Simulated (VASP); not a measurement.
```xyz
12
Lattice="5.2195 0.0000 0.0000 0.0000 5.0048 0.0000 0.0000 0.0000 5.0327" Properties=species:S:1:pos:R:3 pbc="T T T"
Hf    5.0472    3.6661    3.7314
Hf    2.7820    3.6661    1.2151
Hf    2.4374    1.3387    3.7314
Hf    0.1723    1.3387    1.2151
O     3.2994    4.6477    4.4251
O     4.5298    4.6477    1.9087
O     1.2211    2.7020    2.4775
O     1.3886    2.7020    4.9939
O     3.9984    2.3028    4.9939
O     3.8308    2.3028    2.4775
O     0.6896    0.3571    4.4251
O     1.9201    0.3571    1.9087
```

Space group Pca2₁; a cell that goes back to a database of computed crystals (as listed there, or changed since), not necessarily the ambient phase; computed pressure about 6 GPa in this cell.

Computed with Kohn-Sham DFT of a periodic cell, PBE, VASP PAW PBE potentials, recommended (VASP 6.6.1).

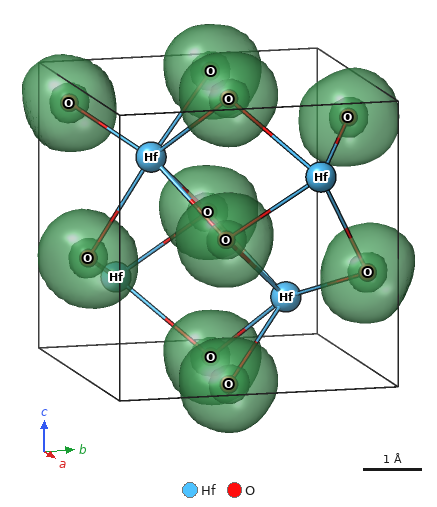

HfO2. Isosurface of the ELF at 0.7 (green), seen slightly off an axis. Only the valence region is drawn (cores and ρ < 0.01 e/Å³ removed). Sticks mark near contacts.

Core electrons are frozen (PAW), and the valence fields are smoothed inside the atomic spheres.

### What do the ELF domains correspond to?

The ELF exceeds this value in eight regions wrapped around O (the valence shell of each), counted in one cell of 12 atoms. Regions shared between cells count once. Profiles from the grid: Hf–O (2.02 Å): the ELF peaks at about 0.85 in the valence shell of O, 0.6 Å from its nucleus, and drops to about 0.25 between the two atoms; no shared electron pair shows on this line. Hf–O (2.11 Å): the ELF peaks at about 0.85 in the valence shell of O, 0.6 Å from its nucleus, and drops to about 0.25 between the two atoms (no shared electron pair shows on this line).

### Does the calculation give a band gap?

It is gapped, with a Kohn–Sham gap of 4.4 eV at the computed k-points (the band edges may lie off the mesh, which would make the gap smaller).

Cost: the PBE single point behind this (12 atoms in its input) took 4.8 min of wall time on one MPI rank of Intel Xeon Platinum 8488C (Sapphire Rapids). The command was `mpirun -np 1 vasp_std > vasp.out`. The host was shared with other jobs.
